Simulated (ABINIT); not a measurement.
## CuPd: optical-spectrum calculation (part 2 of 2)

The same run, continued: CuPd (2 atoms in the cell); Kohn-Sham DFT of a periodic cell, PBEsol, PseudoDojo NC SR PBEsol v0.4.1 standard, no spin polarisation (ABINIT 10.8.3); cutoff 1142.88 eV, 16×16×16 k-mesh, methfessel-paxton of 0.1 eV. The structure derives from an entry of the Crystallography Open Database.

Geometry of the input (Å; fractional positions):
```
2.9880  0.0000  0.0000
0.0000  2.9880  0.0000
0.0000  0.0000  2.9880
Pd 0.5000  0.5000  0.5000
Cu 0.0000  0.0000  0.0000
```

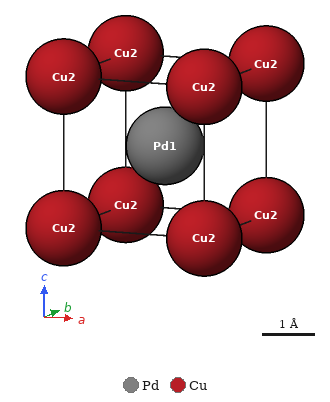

Figure 1. The input geometry (spheres-only view of the cell of the calculation, seen slightly off an axis; atoms are numbered from 1 in the order of the input). An atom can appear more than once, as a periodic image.

## Output, continued
```
--- !ResultsGS
iteration_state: {dtset: 1, }
comment   : Summary of ground state results
lattice_vectors:
- [  5.6465017,   0.0000000,   0.0000000, ]
- [  0.0000000,   5.6465017,   0.0000000, ]
- [  0.0000000,   0.0000000,   5.6465017, ]
lattice_lengths: [   5.64650,    5.64650,    5.64650, ]
lattice_angles: [ 90.000,  90.000,  90.000, ] # degrees, (23, 13, 12)
lattice_volume:   1.8002731E+02
convergence: {deltae: -3.297E-12, res2:  4.421E-14, residm:  7.213E-05, diffor: null, }
etotal    :  -3.24327733E+02
entropy   :   0.00000000E+00
fermie    :   3.97800311E-01
cartesian_stress_tensor: # hartree/bohr^3
- [  1.88836069E-04,   0.00000000E+00,   0.00000000E+00, ]
- [  0.00000000E+00,   1.88836069E-04,   0.00000000E+00, ]
- [  0.00000000E+00,   0.00000000E+00,   1.88836069E-04, ]
pressure_GPa:  -5.5557E+00
xred      :
- [  5.0000E-01,   5.0000E-01,   5.0000E-01, Pd]
- [  0.0000E+00,   0.0000E+00,   0.0000E+00, Cu]
cartesian_forces: # hartree/bohr
- [ -0.00000000E+00,  -0.00000000E+00,  -0.00000000E+00, ]
- [ -0.00000000E+00,  -0.00000000E+00,  -0.00000000E+00, ]
force_length_stats: {min:   0.00000000E+00, max:   0.00000000E+00, mean:   0.00000000E+00, }
...

 Integrated electronic density in atomic spheres:
 ------------------------------------------------
 Atom  Sphere_radius  Integrated_density
    1        2.00000         15.27196762
    2        2.00000         17.33775505
================================================================================

 ----iterations are completed or convergence reached----

 Mean square residual over all n,k,spin=   63.683E-09; max=  72.135E-06
 reduced coordinates (array xred) for    2 atoms
       0.500000000000      0.500000000000      0.500000000000
       0.000000000000      0.000000000000      0.000000000000
 rms dE/dt=  0.0000E+00; max dE/dt=  0.0000E+00; dE/dt below (all hartree)
    1       0.000000000000      0.000000000000      0.000000000000
    2       0.000000000000      0.000000000000      0.000000000000

 cartesian coordinates (angstrom) at end:
    1      1.49400000000000     1.49400000000000     1.49400000000000
    2      0.00000000000000     0.00000000000000     0.00000000000000

 cartesian forces (hartree/bohr) at end:
    1     -0.00000000000000    -0.00000000000000    -0.00000000000000
    2     -0.00000000000000    -0.00000000000000    -0.00000000000000
 frms,max,avg= 0.0000000E+00 0.0000000E+00   0.000E+00  0.000E+00  0.000E+00 h/b

 cartesian forces (eV/Angstrom) at end:
    1     -0.00000000000000    -0.00000000000000    -0.00000000000000
    2     -0.00000000000000    -0.00000000000000    -0.00000000000000
 frms,max,avg= 0.0000000E+00 0.0000000E+00   0.000E+00  0.000E+00  0.000E+00 e/A
 length scales=  5.646501664212  5.646501664212  5.646501664212 bohr
              =  2.988000000000  2.988000000000  2.988000000000 angstroms
 Fermi (or HOMO) energy (hartree) =   0.39780   Average Vxc (hartree)=  -0.50539
 Eigenvalues (hartree) for nkpt= 120  k points:
 kpt#   1, nband= 23, wtk=  0.00195, kpt=  0.0313  0.0313  0.0313 (reduced coord)
  -3.69570   -2.67797   -2.13595   -2.13595   -2.13595   -1.41839   -1.41839   -1.41839
   0.11167    0.23341    0.23341    0.30953    0.30953    0.31114    0.35951    0.35951
   0.39142    0.39412    0.39412    0.72263    0.72263    0.72354    0.98899
      occupation numbers for kpt#   1
   2.00000    2.00000    2.00000    2.00000    2.00000    2.00000    2.00000    2.00000
   2.00000    2.00000    2.00000    2.00000    2.00000    2.00000    2.00000    2.00000
   2.03400    2.05061    2.05061    0.00000    0.00000    0.00000    0.00000
 prteigrs : prtvol=0 or 1, do not print more k-points.

--- !EnergyTerms
iteration_state     : {dtset: 1, }
comment             : Components of total free energy in Hartree
kinetic             :  1.32516290896484E+02
hartree             :  8.38476816278730E+01
xc                  : -4.36077890650247E+01
Ewald energy        : -2.20674067337848E+02
psp_core            :  9.82560679412737E+00
local_psp           : -2.53862790017904E+02
non_local_psp       : -3.23726509617078E+01
internal            : -3.24327718064001E+02
'-kT*entropy'       : -1.44611290432859E-05
total_energy        : -3.24327732525130E+02
total_energy_eV     : -8.82540720002453E+03
band_energy         : -2.74887388372739E+01
...

 Cartesian components of stress tensor (hartree/bohr^3)
  sigma(1 1)=  1.88836069E-04  sigma(3 2)=  0.00000000E+00
  sigma(2 2)=  1.88836069E-04  sigma(3 1)=  0.00000000E+00
  sigma(3 3)=  1.88836069E-04  sigma(2 1)=  0.00000000E+00

-Cartesian components of stress tensor (GPa)         [Pressure= -5.5557E+00 GPa]
- sigma(1 1)=  5.55574896E+00  sigma(3 2)=  0.00000000E+00
- sigma(2 2)=  5.55574896E+00  sigma(3 1)=  0.00000000E+00
- sigma(3 3)=  5.55574896E+00  sigma(2 1)=  0.00000000E+00

================================================================================
== DATASET  2 ==================================================================

--- !DatasetInfo
iteration_state: {dtset: 2, }
dimensions: {natom: 2, nkpt: 120, mband: 28, nsppol: 1, nspinor: 1, nspden: 1, mpw: 2359, }
cutoff_energies: {ecut:  42.0, pawecutdg:  -1.0, }
electrons: {nelect:   3.70000000E+01, charge:   0.00000000E+00, occopt:   6.00000000E+00, tsmear:   3.67493222E-03, }
meta: {optdriver: 0, ionmov: 0, optcell: 0, iscf: -3, paral_kgb: 0, }
...

 mkfilename : getden/=0, take file _DEN from output of DATASET   1.

 Real(R)+Recip(G) space primitive vectors, cartesian coordinates (Bohr,Bohr^-1):
 R(1)=  5.6465017  0.0000000  0.0000000  G(1)=  0.1771008  0.0000000  0.0000000
 R(2)=  0.0000000  5.6465017  0.0000000  G(2)=  0.0000000  0.1771008  0.0000000
 R(3)=  0.0000000  0.0000000  5.6465017  G(3)=  0.0000000  0.0000000  0.1771008
 Unit cell volume ucvol=  1.8002731E+02 bohr^3
 Angles (23,13,12)=  9.00000000E+01  9.00000000E+01  9.00000000E+01 degrees

 getcut: wavevector=  0.0000  0.0000  0.0000  ngfft=  36  36  36
         ecut(hartree)=     42.000   => boxcut(ratio)=   2.18541
--------------------------------------------------------------------------------

================================================================================

--- !BeginCycle
iteration_state: {dtset: 2, }
solver: {iscf: -3, nstep: 120, nline: 4, wfoptalg: 0, }
tolerances: {tolwfr: 1.00E-12, }
...

     iter   Etot(hartree)      deltaE(h)  residm     vres2
 Non-SCF case, kpt    1 (  0.03125  0.03125  0.03125), residuals and eigenvalues=
  3.60E-13  3.49E-13  4.30E-13  3.28E-13  4.72E-13  2.72E-13  2.56E-13  2.67E-13
  2.38E-13  1.98E-13  1.55E-13  4.79E-13  3.87E-13  7.83E-13  5.66E-13  9.60E-13
  6.03E-13  4.19E-13  7.23E-13  3.87E-13  9.11E-13  1.20E-13  3.00E-13  7.49E-13
  4.44E-13  5.62E-13  8.77E-13  3.94E-13
 -3.6957E+00 -2.6780E+00 -2.1360E+00 -2.1360E+00 -2.1360E+00 -1.4184E+00
 -1.4184E+00 -1.4184E+00  1.1167E-01  2.3341E-01  2.3341E-01  3.0953E-01
  3.0953E-01  3.1114E-01  3.5951E-01  3.5951E-01  3.9142E-01  3.9412E-01
  3.9412E-01  7.2263E-01  7.2263E-01  7.2354E-01  9.8899E-01  9.8899E-01
  1.0267E+00  1.2110E+00  1.2110E+00  1.2156E+00
 prteigrs : prtvol=0 or 1, do not print more k-points.

--- !ResultsGS
iteration_state: {dtset: 2, }
comment   : Summary of ground state results
lattice_vectors:
- [  5.6465017,   0.0000000,   0.0000000, ]
- [  0.0000000,   5.6465017,   0.0000000, ]
- [  0.0000000,   0.0000000,   5.6465017, ]
lattice_lengths: [   5.64650,    5.64650,    5.64650, ]
lattice_angles: [ 90.000,  90.000,  90.000, ] # degrees, (23, 13, 12)
lattice_volume:   1.8002731E+02
convergence: {deltae:  0.000E+00, res2:  0.000E+00, residm:  9.998E-13, diffor:  0.000E+00, }
etotal    :  -3.24327733E+02
entropy   :   0.00000000E+00
fermie    :   3.97800312E-01
cartesian_stress_tensor: null
pressure_GPa: null
xred      :
- [  5.0000E-01,   5.0000E-01,   5.0000E-01, Pd]
- [  0.0000E+00,   0.0000E+00,   0.0000E+00, Cu]
cartesian_forces: null
force_length_stats: {min: null, max: null, mean: null, }
...

 Integrated electronic density in atomic spheres:
 ------------------------------------------------
 Atom  Sphere_radius  Integrated_density
    1        2.00000         15.27196764
    2        2.00000         17.33775504
================================================================================

 ----iterations are completed or convergence reached----

 Mean square residual over all n,k,spin=   42.491E-14; max=  99.982E-14
 reduced coordinates (array xred) for    2 atoms
       0.500000000000      0.500000000000      0.500000000000
       0.000000000000      0.000000000000      0.000000000000

 cartesian coordinates (angstrom) at end:
    1      1.49400000000000     1.49400000000000     1.49400000000000
    2      0.00000000000000     0.00000000000000     0.00000000000000
 length scales=  5.646501664212  5.646501664212  5.646501664212 bohr
              =  2.988000000000  2.988000000000  2.988000000000 angstroms
 Eigenvalues (hartree) for nkpt= 120  k points:
 kpt#   1, nband= 28, wtk=  0.00195, kpt=  0.0313  0.0313  0.0313 (reduced coord)
  -3.69570   -2.67797   -2.13595   -2.13595   -2.13595   -1.41839   -1.41839   -1.41839
   0.11167    0.23341    0.23341    0.30953    0.30953    0.31114    0.35951    0.35951
   0.39142    0.39412    0.39412    0.72263    0.72263    0.72354    0.98899    0.98899
   1.02666    1.21100    1.21100    1.21559
      occupation numbers for kpt#   1
   2.00000    2.00000    2.00000    2.00000    2.00000    2.00000    2.00000    2.00000
   2.00000    2.00000    2.00000    2.00000    2.00000    2.00000    2.00000    2.00000
   2.03400    2.05061    2.05061    0.00000    0.00000    0.00000    0.00000    0.00000
   0.00000    0.00000    0.00000    0.00000
 prteigrs : prtvol=0 or 1, do not print more k-points.

--- !EnergyTerms
iteration_state     : {dtset: 2, }
comment             : Components of total free energy in Hartree
kinetic             :  1.32516291255472E+02
hartree             :  8.38476816278730E+01
xc                  : -4.36077890650247E+01
Ewald energy        : -2.20674067337848E+02
psp_core            :  9.82560679412737E+00
local_psp           : -2.53862790017904E+02
non_local_psp       : -3.23726510704252E+01
internal            : -3.24327717813730E+02
'-kT*entropy'       : -1.44611435149259E-05
total_energy        : -3.24327732274873E+02
...

--- !EnergyTermsDC
iteration_state     : {dtset: 2, }
comment             : '"Double-counting" decomposition of free energy'
band_energy         : -2.74887388057513E+01
Ewald energy        : -2.20674067337848E+02
psp_core            :  9.82560679412737E+00
xc_dc               : -8.59905187145124E+01
internal            : -3.24327718063985E+02
'-kT*entropy'       : -1.44611435149259E-05
total_energy_dc     : -3.24327732525128E+02
...

================================================================================
== DATASET  3 ==================================================================

--- !DatasetInfo
iteration_state: {dtset: 3, }
dimensions: {natom: 2, nkpt: 120, mband: 24, nsppol: 1, nspinor: 1, nspden: 1, mpw: 2359, }
cutoff_energies: {ecut:  42.0, pawecutdg:  -1.0, }
electrons: {nelect:   3.70000000E+01, charge:   0.00000000E+00, occopt:   6.00000000E+00, tsmear:   3.67493222E-03, }
meta: {optdriver: 8, wfk_task: 7, }
...

 mkfilename : getwfk/=0, take file _WFK from output of DATASET   2.

--------------------------------------------------------------------------------

 Computation of velocity matrix elements (DDK)

 Parameters extracted from the Abinit header:
    ecut:     42.0
    nkpt:    4096
    mband:   28
    nsppol:  1
    nspinor: 1
    useylm:  0
    inclvkb: 2
    bmin: 1, bmax: 28
    Computing diagonal and off-diagonal matrix elements
    Between band index bmin: 1, bmax: 28

== END DATASET(S) ==============================================================
================================================================================

 -outvars: echo values of variables after computation  --------
            acell      5.6465016642E+00  5.6465016642E+00  5.6465016642E+00 Bohr
           etotal1    -3.2432773253E+02
           etotal2    -3.2432773253E+02
           etotal3     0.0000000000E+00
            fcart1    -0.0000000000E+00 -0.0000000000E+00 -0.0000000000E+00
                      -0.0000000000E+00 -0.0000000000E+00 -0.0000000000E+00
            fcart3     0.0000000000E+00  0.0000000000E+00  0.0000000000E+00
                       0.0000000000E+00  0.0000000000E+00  0.0000000000E+00
           strten1     1.8883606904E-04  1.8883606904E-04  1.8883606904E-04
                       0.0000000000E+00  0.0000000000E+00  0.0000000000E+00
           strten3     0.0000000000E+00  0.0000000000E+00  0.0000000000E+00
                       0.0000000000E+00  0.0000000000E+00  0.0000000000E+00
           xangst      1.4940000000E+00  1.4940000000E+00  1.4940000000E+00
                       0.0000000000E+00  0.0000000000E+00  0.0000000000E+00
             xred      5.0000000000E-01  5.0000000000E-01  5.0000000000E-01
                       0.0000000000E+00  0.0000000000E+00  0.0000000000E+00
 Calculation completed.
```

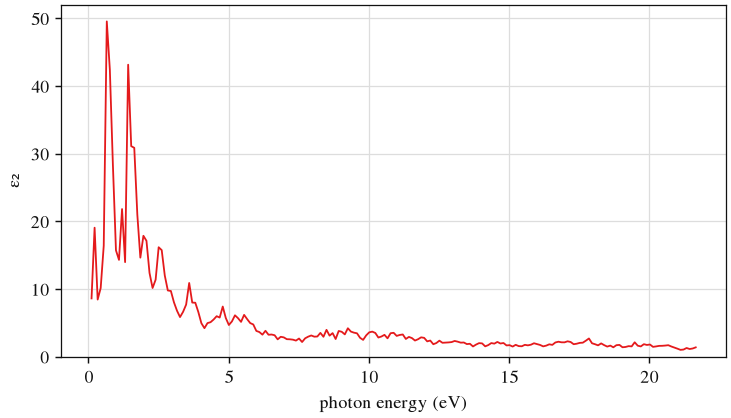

Figure 2. Imaginary part of the dielectric function (first component that the program prints). The highest peak, 49.5, lies at 0.65 eV.

## Results in brief

```json
{"quantity": "outcome", "value": "converged"}
{"quantity": "space group (tolerance 0.01 Å)", "value": "Pm-3m (221)"}
{"quantity": "electrons treated", "value": "37"}
{"quantity": "free energy", "value": "−8825.4072 eV"}
{"quantity": "Fermi energy", "value": "10.825 eV"}
{"quantity": "pressure", "value": "−5.56 GPa"}
{"quantity": "largest force (length of the vector)", "value": "under 0.001 eV/Å"}
```

Further notes kept with the run: Slow version without MPI-IO support. Processors send data to master. Points of doubt noted for this run: no intraband term. The cell is under a tension of 5.6 GPa at this level, so it is not at its volume of zero pressure.

Hardware used: 4 MPI ranks of Intel Xeon 6975P-C (Granite Rapids). The host was shared with other jobs.
